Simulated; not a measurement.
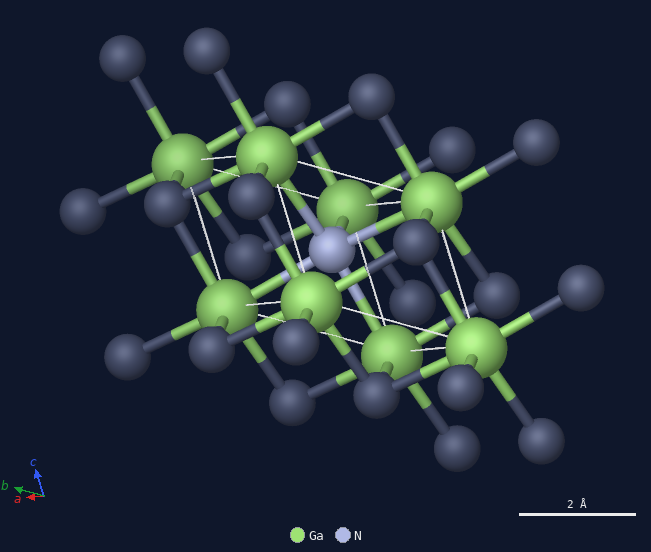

An orthographic ball-and-stick view of the structure, from a general direction. One simulation cell is framed, with atoms on its boundary repeated. Outside the box, the atoms bonded to those within are drawn, in fainter colours.

The input file of the run:
```yaml
crystal:
  lattice:
    - [0.0, 2.2231853296, 2.0950712297]
    - [2.0950712297, 0.0, 2.0950712297]
    - [2.0950712297, 2.2231853296, 0.0]
  atoms:
    - { symbol: Ga, position: [-0.0351249394, 0.0351249394, -0.0351249394] }
    - { symbol: "N", position: [0.5351249394, 0.4648750606, 0.5351249394] }
basis:
  ecutwfc: 420
kpoints:
  mp_grid: { grid: [14, 14, 14] }
hamiltonian:
  xc: pbesol
scf:
  occupations: { method: gaussian, width: 0.05 }
output:
  forces: true
  stress: true
  eigenvalues: true
```

Run with DFT PBEsol, scalar-relativistic, plane waves, PAW and these settings: plane-wave cutoff 420 eV, a 14×14×14 k-point mesh, Gaussian smearing of 0.05 eV, no spin polarisation.

### Classify it as metallic or gapped, with the value.

A semiconductor at this level, with a gap of 0.21 eV on the k-mesh (the true edges may lie between mesh points, so the gap can be somewhat smaller).

### What pressure does the calculation give for this cell?

The computed pressure is 0.1 GPa, close to zero. The stress isn't hydrostatic: its largest component is 14.7 GPa in size.

The initial geometry was a structure listed in the Materials Project. The cell was then strained or its atoms displaced on purpose. It was run through an electronic-structure code as a DFT input.

At this level of theory the cell isn't at rest (forces up to 0.6 eV/Å), so its distances can differ from those at equilibrium, the more so the softer the solid.

Time and hardware: the PBEsol single point behind this (2 atoms in its input) took 5.9 s (wall time) on one thread (processor not recorded). The program was a development build.
